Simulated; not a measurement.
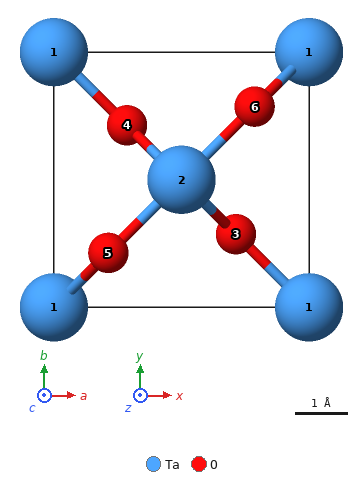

A scan of a crystal of TaO2 (P4_2/mnm): the cell is strained in shear in the xy plane, with the atoms kept at their fractional coordinates. x, y and z are the Cartesian axes of the input. The picture shows the reference cell. The picture is a ball-and-stick view of the cell of the calculation, repeated 1 × 1 × 2 with one cell outlined, seen along the c axis.

The calculation used DFT PBEsol, scalar-relativistic, plane waves, PAW. Set-up: plane-wave cutoff 420 eV; k-point mesh 10 × 10 × 16; occupations gaussian; smearing width 0.15 eV; no spin polarisation. Energies (free energies at the smearing named) are counted from the relaxed crystal.

Input file:
```yaml
crystal:
  lattice:
    - [4.9509447767, 0.0, 0.0]
    - [0.0, 4.9509447767, 0.0]
    - [0.0, 0.0, 2.8508241395]
  atoms:
    - { symbol: Ta, position: [0.0, 0.0, 0.5] }
    - { symbol: Ta, position: [0.5, 0.5, 0.0] }
    - { symbol: O, position: [0.7134360094, 0.2865639906, 0.5] }
    - { symbol: O, position: [0.2865639906, 0.7134360094, 0.5] }
    - { symbol: O, position: [0.2134360094, 0.2134360094, 0.0] }
    - { symbol: O, position: [0.7865639906, 0.7865639906, 0.0] }
basis:
  ecutwfc: 420
kpoints:
  mp_grid: { grid: [10, 10, 16] }
hamiltonian:
  xc: pbesol
scf:
  occupations: { method: gaussian, width: 0.15 }
output:
  forces: true
  stress: true
  eigenvalues: true
```

Command:
```bash
dft run input.yaml --threads 2 --pin off --max-ram 5120MiB --backend cpu --events-out ev --progress --plain --runs-dir out
```

Question: Give the energy at each point (the strain: −0.040, −0.030, −0.020, −0.010, 0.000, 0.005, 0.010, 0.015, 0.020, 0.025, 0.030, 0.035, 0.040).

Answer:
| engineering shear strain | energy change (meV/atom) |
| --- | --- |
| −0.040 | 16.4 |
| −0.030 | 9.2 |
| −0.020 | 4.1 |
| −0.010 | 1.0 |
| 0.000 | 0.0 |
| 0.005 | 0.3 |
| 0.010 | 1.0 |
| 0.015 | 2.3 |
| 0.020 | 4.1 |
| 0.025 | 6.4 |
| 0.030 | 9.2 |
| 0.035 | 12.6 |
| 0.040 | 16.4 |

Points that are alike by symmetry were computed once.

The lowest computed point lies at the strain 0.00 (0.0 meV/atom). The end points stand at 16.4 meV/atom (−0.04) and 16.4 meV/atom (0.04). The curvature at zero strain, (1/V) d²E/dε², is about 280 GPa; it is C₆₆ with clamped ions. The distortion takes the space group from P4_2/mnm to Cmmm. At the strain −0.04 the cell of the drawing goes a 4.951 → 4.952 Å, b 4.951 → 4.952 Å, γ 90.0° → 92.3°.

As a plot (hollow markers are points alike by symmetry):

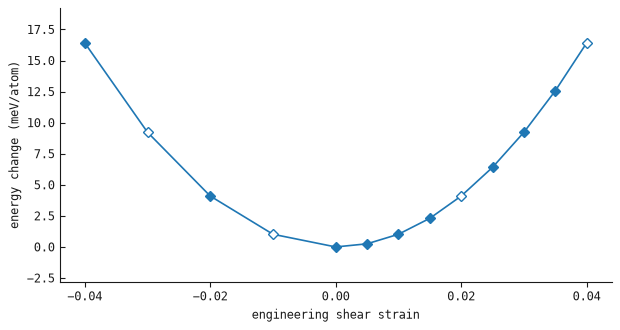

Cost: 9 of the runs behind this (PBEsol single point; inputs of 6 atoms) took 2.8 to 15 s of wall time each (median 14 s), on 1 to 2 threads of AMD EPYC 9R45 (Zen 5) or Intel Xeon 6975P-C (Granite Rapids). The hosts were shared, and the program was a development build.
